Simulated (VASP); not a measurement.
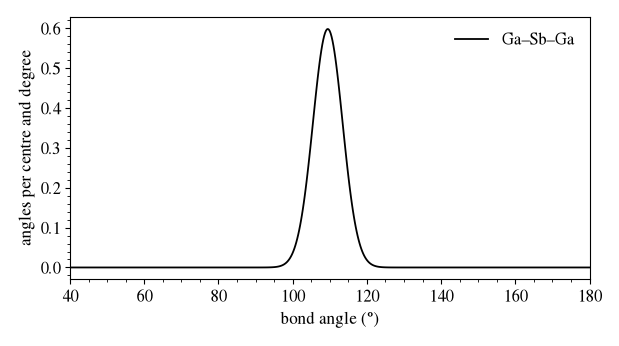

Bond-angle distributions computed from the structure of GaSb; each angle is a Gaussian of σ = 4.0°. Bonds counted: Ga–Sb up to 3.18 Å. Structure used: the geometry relaxed with VASP Kohn-Sham DFT of a periodic cell, RPBE with D3(BJ), VASP PAW PBE potentials, recommended in VASP 6.6.1.

> Where do the angles cluster?

Ga–Sb–Ga: 109° (6 per centre)

> What coordination geometry do the angles point to, counting the bonds named above alone?

Sb has 4 Ga neighbours in a tetrahedral arrangement.

The structure has space group F-43m (No. 216); other forms of this composition would give other results.

Cost: the RPBE+D3(BJ) cell relaxation behind this (2 atoms in its input) took 3.3 min on one MPI rank of AMD EPYC 7571. Launch command: `mpirun -np 1 vasp_std > vasp.out`. The host was shared with other jobs.
